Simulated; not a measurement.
# SrAlSi: a line through a two-coordinate scan

How does the energy of SrAlSi (P-6m2, No. 187; 3 atoms in the cell) vary with lattice constant a (and b), at lattice constant c = 4.622 Å?

Method: DFT PBE, scalar-relativistic, plane waves, PAW.

## (1) The system as given

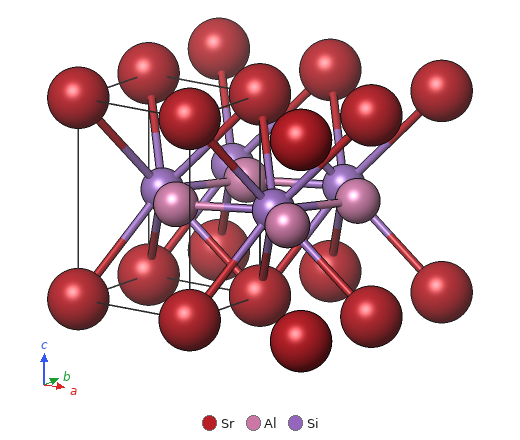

Start, viewed slightly off an axis; strontium red, aluminium pink, silicon purple. 2×2×1 cells are drawn. Atoms on the faces are drawn again on the opposite ones.

As a file:

```xyz
3
Lattice="4.2689 0.0000 0.0000 -2.1345 3.6970 0.0000 0.0000 0.0000 4.7406" Properties=species:S:1:pos:R:3 pbc="T T T"
Sr    0.0000    0.0000    0.0000
Al    2.1345    1.2323    2.3703
Si    0.0000    2.4647    2.3703
```

It goes back to a database entry, which need not be the stable form.

This cell was relaxed beforehand with the same method: volume 24.94 Å³/atom, gap on the mesh none (metal).

## (2) The scan

The energy is mapped over the lattice constants a and c of the conventional cell.

The axes are (1) lattice constant a (and b): 5 values from 3.970 to 4.568 Å; (2) lattice constant c: 5 values from 4.503 to 4.978 Å.

Nothing else is relaxed (symmetry fixes all fractional coordinates). Energies count from the relaxed crystal. Points are written as (first, second).

## (3) Grid point (3.970 Å, 4.622 Å)

The input, input.yaml:

```yaml
crystal:
  lattice:
    - [3.9701, 0.0, 0.0]
    - [-1.98505, 3.4382074556, 0.0]
    - [0.0, 0.0, 4.622]
  atoms:
    - { symbol: Sr, position: [0.0, 0.0, 0.0] }
    - { symbol: Al, position: [0.6666666667, 0.3333333333, 0.5] }
    - { symbol: Si, position: [0.3333333333, 0.6666666667, 0.5] }
basis:
  ecutwfc: 420
kpoints:
  mp_grid: { grid: [12, 12, 8] }
hamiltonian:
  xc: pbe
scf:
  occupations: { method: gaussian, width: 0.15 }
output:
  forces: true
  stress: true
  eigenvalues: true
```

Started as:

```sh
$ dft run input.yaml --threads 1 --pin off --max-ram 2048MiB --backend cpu --events-out ev --progress --plain --runs-dir out
```

Output (excerpt; [...] marks lines left out):

```text
Warning: RAYON_NUM_THREADS=1 ignored (pool sized by the plan → 1); use --threads N
[...]
Pseudopotentials: kind: paw
Pseudopotential: Sr, paw, valence charge 10, recommended cutoff 420 eV (normal), Sr.paw
Pseudopotential: Al, paw, valence charge 3, recommended cutoff 420 eV (normal), Al.paw
Pseudopotential: Si, paw, valence charge 4, recommended cutoff 420 eV (normal), Si.paw
Functional definition: PBE
[...]
Crystal: 3 atoms, lattice volume = 63.090 Å³
Basis set: ecut = 420 eV, 1263 PW (Γ), exchange–correlation on 54×54×64 points (8 copies of the dense FFT grid, shifted against one another)
Bands: 13, of which v1, the nominal top of the filled ones, is band 9 counted from 1 (8 counted from 0)
Symmetry: 12 space group operations
Space group: P-6m2 (ITA 187), of the structure as read, at distance tolerance 4.0e-5 Å
k-points: 95 of 1152 (time reversal used)
[...]
SCF iter   1: F=—  HF=-4718.185691 eV  |F-HF|=—  |Δ(HF+E_count)|=         —  Δρ=2.25e-3  dr2=6.98e-3  ethr=1.77e-3  ⟨swp⟩=6.7  Hψ=9174  notcnv=0
[...]
SCF iter   8: F=-4718.184209 eV  HF=-4718.184209 eV  |F-HF|=2.98e-9  |Δ(HF+E_count)|=   4.05e-8  Δρ=1.54e-6  dr2=3.70e-9  ethr=5.88e-10  ⟨swp⟩=6.3  Hψ=5811  notcnv=0
[...]
SCF converged after 8 iterations
Free energy (F): -4718.184209 eV
[...]
E sigma→0 (E₀):  -4718.177907 eV
Entropy (-TS):   -0.012605 eV (-4.202 meV/atom)
Fermi energy:    8.880856 eV
[...]
--- Forces (eV/Å), atoms counted from 1 ---
  atom   1  Sr     0.00000000     0.00000000     0.00000000
  atom   2  Al    -0.00000000    -0.00000000     0.00000000
  atom   3  Si     0.00000000     0.00000000     0.00000000
[...]
--- Stress (GPa, compression-positive) ---
       19.372672       0.000000       0.000000
        0.000000      19.372672       0.000000
        0.000000       0.000000       6.850517
  P = ⅓ Tr σ = 15.1986 GPa (151.986 kbar)
--- Band table (eV; the first three rows and the last of 95) ---
  k-point 0: bands = ["-25.9698", "-8.1814", "-7.9081", "-7.9081", "-1.5096", "6.9830", "7.6943", "7.6943", "8.3287", "11.0427", "11.7115", "11.7115", "13.5866"]
[...]
```

It took 7.8 s on 1 thread of Arm Neoverse V1, shared host; peak memory 0.37 GiB.

That is 183 meV/atom from the zero.

## (4) The run at (4.120 Å, 4.622 Å)

input.yaml: that of step 3 with these lines changed.

```diff
@@ -2,4 +2,4 @@
   lattice:
-    - [3.9701, 0.0, 0.0]
-    - [-1.98505, 3.4382074556, 0.0]
+    - [4.1195, 0.0, 0.0]
+    - [-2.05975, 3.5675916509, 0.0]
     - [0.0, 0.0, 4.622]
```

Started as:

```sh
$ dft run input.yaml --threads 1 --pin off --max-ram 2048MiB --backend cpu --events-out ev --progress --plain --runs-dir out
```

Output (excerpt; [...] marks lines left out):

```text
Warning: RAYON_NUM_THREADS=1 ignored (pool sized by the plan → 1); use --threads N
[...]
Pseudopotentials: kind: paw
Pseudopotential: Sr, paw, valence charge 10, recommended cutoff 420 eV (normal), Sr.paw
Pseudopotential: Al, paw, valence charge 3, recommended cutoff 420 eV (normal), Al.paw
Pseudopotential: Si, paw, valence charge 4, recommended cutoff 420 eV (normal), Si.paw
Functional definition: PBE
[...]
Crystal: 3 atoms, lattice volume = 67.928 Å³
Basis set: ecut = 420 eV, 1299 PW (Γ), exchange–correlation on 60×60×64 points (8 copies of the dense FFT grid, shifted against one another)
Bands: 13, of which v1, the nominal top of the filled ones, is band 9 counted from 1 (8 counted from 0)
Symmetry: 12 space group operations
Space group: P-6m2 (ITA 187), of the structure as read, at distance tolerance 4.1e-5 Å
k-points: 95 of 1152 (time reversal used)
[...]
SCF iter   8: F=-4718.592204 eV  HF=-4718.592204 eV  |F-HF|=7.48e-10  |Δ(HF+E_count)|=   6.71e-8  Δρ=1.04e-6  dr2=1.06e-9  ethr=5.88e-10  ⟨swp⟩=6.4  Hψ=6125  notcnv=0
[...]
SCF converged after 8 iterations
Free energy (F): -4718.592204 eV
[...]
E sigma→0 (E₀):  -4718.585636 eV
Entropy (-TS):   -0.013136 eV (-4.379 meV/atom)
Fermi energy:    8.149333 eV
[...]
--- Forces (eV/Å), atoms counted from 1 ---
  atom   1  Sr    -0.00000000    -0.00000000     0.00000000
  atom   2  Al     0.00000000     0.00000000     0.00000000
  atom   3  Si     0.00000000    -0.00000000     0.00000000
[...]
--- Stress (GPa, compression-positive) ---
        8.336529       0.000000       0.000000
        0.000000       8.336529       0.000000
        0.000000       0.000000       4.003374
  P = ⅓ Tr σ = 6.8921 GPa (68.921 kbar)
--- Band table (eV; the first three rows and the last of 95) ---
  k-point 0: bands = ["-26.8764", "-9.0413", "-8.8363", "-8.8363", "-1.9116", "6.4232", "6.8024", "6.8024", "7.7620", "9.5313", "10.7240", "10.7240", "12.6258"]
[...]
```

It took 8.3 s on 1 thread of Arm Neoverse V1, shared host; peak memory 0.38 GiB.

Energy on the map's scale: 47 meV/atom.

## (5) Point (4.269 Å, 4.622 Å)

input.yaml: that of step 4 with these lines changed.

```diff
@@ -2,4 +2,4 @@
   lattice:
-    - [4.1195, 0.0, 0.0]
-    - [-2.05975, 3.5675916509, 0.0]
+    - [4.2689158598, 0.0, 0.0]
+    - [-2.1344579299, 3.6969895812, 0.0]
     - [0.0, 0.0, 4.622]
```

Started as:

```sh
$ dft run input.yaml --threads 1 --pin off --max-ram 2048MiB --backend cpu --events-out ev --progress --plain --runs-dir out
```

Output (excerpt; [...] marks lines left out):

```text
Warning: RAYON_NUM_THREADS=1 ignored (pool sized by the plan → 1); use --threads N
[...]
Pseudopotentials: kind: paw
Pseudopotential: Sr, paw, valence charge 10, recommended cutoff 420 eV (normal), Sr.paw
Pseudopotential: Al, paw, valence charge 3, recommended cutoff 420 eV (normal), Al.paw
Pseudopotential: Si, paw, valence charge 4, recommended cutoff 420 eV (normal), Si.paw
Functional definition: PBE
[...]
Crystal: 3 atoms, lattice volume = 72.945 Å³
Basis set: ecut = 420 eV, 1413 PW (Γ), exchange–correlation on 60×60×64 points (8 copies of the dense FFT grid, shifted against one another)
Bands: 13, of which v1, the nominal top of the filled ones, is band 9 counted from 1 (8 counted from 0)
Symmetry: 12 space group operations
Space group: P-6m2 (ITA 187), of the structure as read, at distance tolerance 4.2e-5 Å
k-points: 95 of 1152 (time reversal used)
[...]
SCF iter   8: F=-4718.723502 eV  HF=-4718.723502 eV  |F-HF|=5.82e-10  |Δ(HF+E_count)|=   4.04e-8  Δρ=1.02e-6  dr2=8.82e-10  ethr=5.88e-10  ⟨swp⟩=6.5  Hψ=6118  notcnv=0
[...]
SCF converged after 8 iterations
Free energy (F): -4718.723502 eV
[...]
E sigma→0 (E₀):  -4718.716569 eV
Entropy (-TS):   -0.013866 eV (-4.622 meV/atom)
Fermi energy:    7.477798 eV
[...]
--- Forces (eV/Å), atoms counted from 1 ---
  atom   1  Sr    -0.00000000    -0.00000000     0.00000000
  atom   2  Al    -0.00000000     0.00000000     0.00000000
  atom   3  Si     0.00000000    -0.00000000     0.00000000
[...]
--- Stress (GPa, compression-positive) ---
        0.571528       0.000000       0.000000
        0.000000       0.571528       0.000000
        0.000000       0.000000       1.855351
  P = ⅓ Tr σ = 0.9995 GPa (9.995 kbar)
--- Band table (eV; the first three rows and the last of 95) ---
  k-point 0: bands = ["-27.7317", "-9.8553", "-9.7008", "-9.7008", "-2.2611", "5.9387", "6.0259", "6.0259", "7.2081", "8.2106", "9.8284", "9.8284", "11.7621"]
[...]
```

Run time: 9.5 s. Hardware: 1 thread of Arm Neoverse V1, shared host; peak memory 0.39 GiB.

That is 3.6 meV/atom from the zero.

## (6) Grid point (4.418 Å, 4.622 Å)

input.yaml: that of step 5 with these lines changed.

```diff
@@ -2,4 +2,4 @@
   lattice:
-    - [4.2689158598, 0.0, 0.0]
-    - [-2.1344579299, 3.6969895812, 0.0]
+    - [4.4183, 0.0, 0.0]
+    - [-2.20915, 3.8263600415, 0.0]
     - [0.0, 0.0, 4.622]
```

Started as:

```sh
$ dft run input.yaml --threads 1 --pin off --max-ram 2048MiB --backend cpu --events-out ev --progress --plain --runs-dir out
```

Output (excerpt; [...] marks lines left out):

```text
Warning: RAYON_NUM_THREADS=1 ignored (pool sized by the plan → 1); use --threads N
[...]
Pseudopotentials: kind: paw
Pseudopotential: Sr, paw, valence charge 10, recommended cutoff 420 eV (normal), Sr.paw
Pseudopotential: Al, paw, valence charge 3, recommended cutoff 420 eV (normal), Al.paw
Pseudopotential: Si, paw, valence charge 4, recommended cutoff 420 eV (normal), Si.paw
Functional definition: PBE
[...]
Crystal: 3 atoms, lattice volume = 78.140 Å³
Basis set: ecut = 420 eV, 1545 PW (Γ), exchange–correlation on 60×60×64 points (8 copies of the dense FFT grid, shifted against one another)
Bands: 13, of which v1, the nominal top of the filled ones, is band 9 counted from 1 (8 counted from 0)
Symmetry: 12 space group operations
Space group: P-6m2 (ITA 187), of the structure as read, at distance tolerance 4.3e-5 Å
k-points: 95 of 1152 (time reversal used)
[...]
SCF iter   7: F=-4718.650309 eV  HF=-4718.650309 eV  |F-HF|=5.77e-8  |Δ(HF+E_count)|=   4.30e-7  Δρ=6.25e-6  dr2=7.56e-8  ethr=5.88e-10  ⟨swp⟩=5.4  Hψ=7038  notcnv=0
[...]
SCF converged after 7 iterations
Free energy (F): -4718.650309 eV
[...]
E sigma→0 (E₀):  -4718.643694 eV
Entropy (-TS):   -0.013230 eV (-4.410 meV/atom)
Fermi energy:    6.849226 eV
[...]
--- Forces (eV/Å), atoms counted from 1 ---
  atom   1  Sr    -0.00000000    -0.00000000     0.00000000
  atom   2  Al    -0.00000000     0.00000000     0.00000000
  atom   3  Si     0.00000000    -0.00000000     0.00000000
[...]
--- Stress (GPa, compression-positive) ---
       -4.681258       0.000000       0.000000
        0.000000      -4.681258       0.000000
        0.000000       0.000000       0.311293
  P = ⅓ Tr σ = -3.0171 GPa (-30.171 kbar)
--- Band table (eV; the first three rows and the last of 95) ---
  k-point 0: bands = ["-28.5397", "-10.6266", "-10.5104", "-10.5104", "-2.5659", "5.3481", "5.3481", "5.5182", "6.4845", "7.2431", "9.0135", "9.0135", "10.9805"]
[...]
```

Run time: 10 s. Hardware: 1 thread of Arm Neoverse V1, shared host; peak memory 0.39 GiB.

That is 28 meV/atom from the zero.

## (7) The run at (4.568 Å, 4.622 Å)

input.yaml: that of step 6 with these lines changed.

```diff
@@ -2,4 +2,4 @@
   lattice:
-    - [4.4183, 0.0, 0.0]
-    - [-2.20915, 3.8263600415, 0.0]
+    - [4.5677, 0.0, 0.0]
+    - [-2.28385, 3.9557442369, 0.0]
     - [0.0, 0.0, 4.622]
```

Started as:

```sh
$ dft run input.yaml --threads 1 --pin off --max-ram 2048MiB --backend cpu --events-out ev --progress --plain --runs-dir out
```

Output (excerpt; [...] marks lines left out):

```text
Warning: RAYON_NUM_THREADS=1 ignored (pool sized by the plan → 1); use --threads N
[...]
Pseudopotentials: kind: paw
Pseudopotential: Sr, paw, valence charge 10, recommended cutoff 420 eV (normal), Sr.paw
Pseudopotential: Al, paw, valence charge 3, recommended cutoff 420 eV (normal), Al.paw
Pseudopotential: Si, paw, valence charge 4, recommended cutoff 420 eV (normal), Si.paw
Functional definition: PBE
[...]
Crystal: 3 atoms, lattice volume = 83.513 Å³
Basis set: ecut = 420 eV, 1653 PW (Γ), exchange–correlation on 64×64×64 points (8 copies of the dense FFT grid, shifted against one another)
Bands: 13, of which v1, the nominal top of the filled ones, is band 9 counted from 1 (8 counted from 0)
Symmetry: 12 space group operations
Space group: P-6m2 (ITA 187), of the structure as read, at distance tolerance 4.4e-5 Å
k-points: 95 of 1152 (time reversal used)
[...]
SCF iter   6: F=-4718.433010 eV  HF=-4718.433010 eV  |F-HF|=1.89e-9  |Δ(HF+E_count)|=   5.76e-7  Δρ=8.64e-6  dr2=7.34e-8  ethr=5.88e-10  ⟨swp⟩=6.3  Hψ=8744  notcnv=0
[...]
SCF converged after 6 iterations
Free energy (F): -4718.433010 eV
[...]
E sigma→0 (E₀):  -4718.426462 eV
Entropy (-TS):   -0.013097 eV (-4.366 meV/atom)
Fermi energy:    6.235144 eV
[...]
--- Forces (eV/Å), atoms counted from 1 ---
  atom   1  Sr    -0.00000000    -0.00000000     0.00000000
  atom   2  Al    -0.00000000     0.00000000     0.00000000
  atom   3  Si     0.00000000    -0.00000000     0.00000000
[...]
--- Stress (GPa, compression-positive) ---
       -7.962770       0.000000       0.000000
        0.000000      -7.962770       0.000000
        0.000000       0.000000      -0.653114
  P = ⅓ Tr σ = -5.5262 GPa (-55.262 kbar)
--- Band table (eV; the first three rows and the last of 95) ---
  k-point 0: bands = ["-29.3069", "-11.3609", "-11.2744", "-11.2744", "-2.8312", "4.7563", "4.7563", "5.1537", "5.5054", "6.6985", "8.2702", "8.2702", "10.2373"]
[...]
```

Wall time 11 s (1 thread of Arm Neoverse V1, shared host); peak memory 0.4 GiB.

Energy on the map's scale: 100 meV/atom.

## (8) What came out

| lattice constant a (and b) (Å) | step | energy (meV/atom) | slope (meV/atom per Å) | pressure (GPa) |
| --- | --- | --- | --- | --- |
| 3.970 | 3 | 183 | −1281 | 15.2 |
| 4.120 | 4 | 47 | −572 | 6.9 |
| 4.269 | 5 | 3.6 | −41 | 1.0 |
| 4.418 | 6 | 28 | 344 | −3.0 |
| 4.568 | 7 | 100 | 606 | −5.5 |

Energies count from the relaxed crystal. Slopes come from the forces and the stress, not from differences of energies.

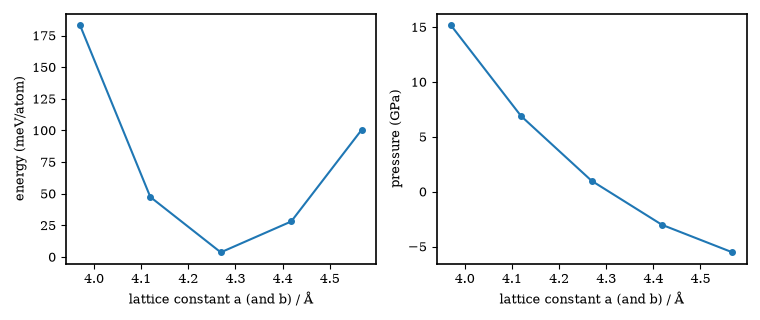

Energy and pressure along the line.

What this shows: Along the line the energy is lowest at 4.269 Å, 3.6 meV/atom from the zero. A fit to energies and slopes at the lowest point and its two neighbours puts the minimum at 4.2823 Å, with a curvature of about 3000 meV/atom per Å². The well is lopsided: two grid steps out, the energy rises by 180 meV/atom towards smaller values and 97 meV/atom towards larger ones. The highest point, at 3.970 Å, lies 180 meV/atom above the lowest. This is one cut through a surface in two coordinates; the map's lowest point lies off it.
